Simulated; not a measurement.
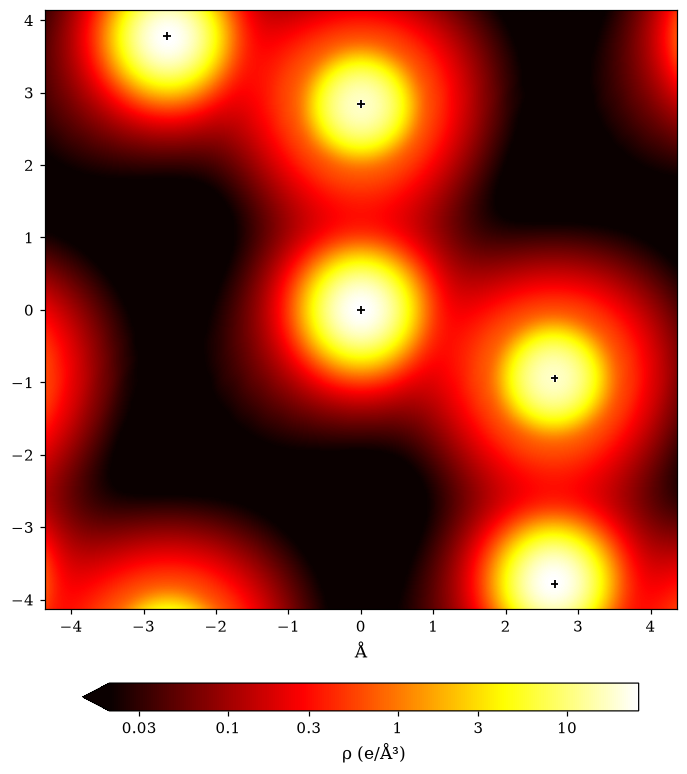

The valence charge density (pseudo) on a plane through atoms (crosses mark nuclei in the plane).

All numbers below come from DFT r2SCAN, scalar-relativistic, plane waves, PAW.

Candidates:
A. CdTe, a = 4.64 Å, b = 4.64 Å, c = 8.03 Å, α = 73.22°, β = 73.22°, γ = 60.00°. Space group F-43m.
B. Ti3O4, a = 5.85 Å, b = 8.12 Å, c = 3.00 Å, α = 90.00°, β = 90.00°, γ = 90.00°. Space group Cmmm; a cell that goes back to a database of computed crystals (as listed there, or changed since), not necessarily the ambient phase; computed without spin polarisation.

Q: Which system is this?

A: Candidate A: CdTe on the (11̄0) plane of the calculation cell, which holds Cd and Te. Cd–Te (2.84 Å): the density is about 0.34 e/Å³ at the midpoint.

Of two timed runs behind this (r2SCAN single point; inputs of 4 to 7 atoms), the shorter took 49 s of wall time and the longer 61 s, on 2 threads of Arm Neoverse V2 or Intel Xeon at 2.5 GHz (Skylake/Cascade Lake). The hosts were shared, and the program was a development build.
